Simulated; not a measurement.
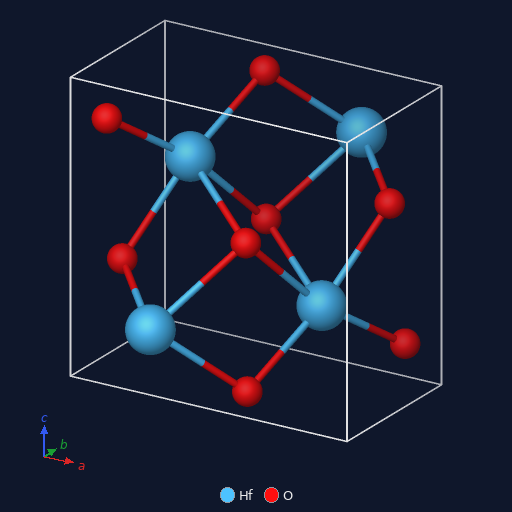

System: HfO₂, space group P2_1/c (No. 14). The picture shows the conventional cell.

The given structure:
```
Hf O
1.0
     5.11800    0.00000    0.00000
     0.00000    5.18570    0.00000
    -0.85866    0.00000    5.21387
Hf O
4 8
Direct
  0.27550 0.03970 0.20800
  0.72450 0.53970 0.29200
  0.72450 0.96030 0.79200
  0.27550 0.46030 0.70800
  0.44870 0.75810 0.48010
  0.55130 0.25810 0.01990
  0.55130 0.24190 0.51990
  0.44870 0.74190 0.98010
  0.07420 0.33160 0.34670
  0.92580 0.83160 0.15330
  0.92580 0.66840 0.65330
  0.07420 0.16840 0.84670
```

Calculation: volume and cell lengths of one structure relaxed by several density functionals; plane waves with PAW datasets, Γ-centred k mesh. All runs: no spin polarisation.

- occupations: Gaussian
- smearing width: 0.02 eV

The space group named is that of the starting cell.

Predict the volume by functional. The cases: PBE+D3(BJ); PBE; PBEsol.

PBEsol gives 11.426 Å³/atom, PBE+D3(BJ) 11.630 Å³/atom and PBE 11.827 Å³/atom. The gap on the k mesh, in eV, is 4.043 for PBE+D3(BJ), 4.041 for PBE and 3.967 for PBEsol.

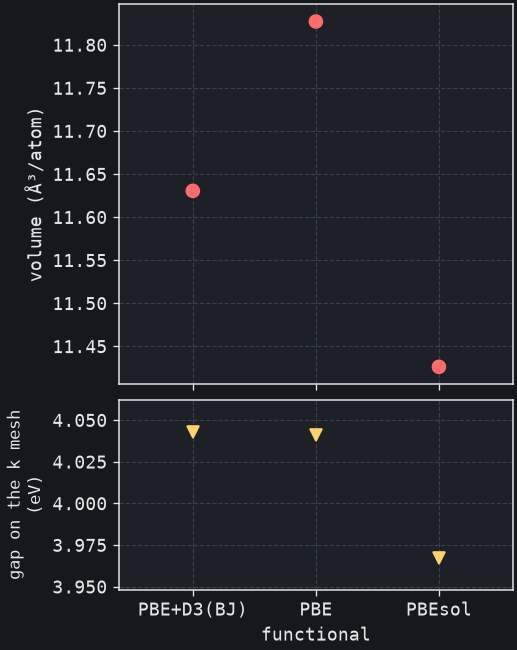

Time and hardware: 3 of the runs behind this (inputs of 12 atoms) needed 4.8 to 6.4 min of wall time each, on 2 to 4 threads of Arm Neoverse V2 or Intel Xeon at 2.5 GHz (Skylake/Cascade Lake). The hosts were shared, so the times are rough. The program was a development build.
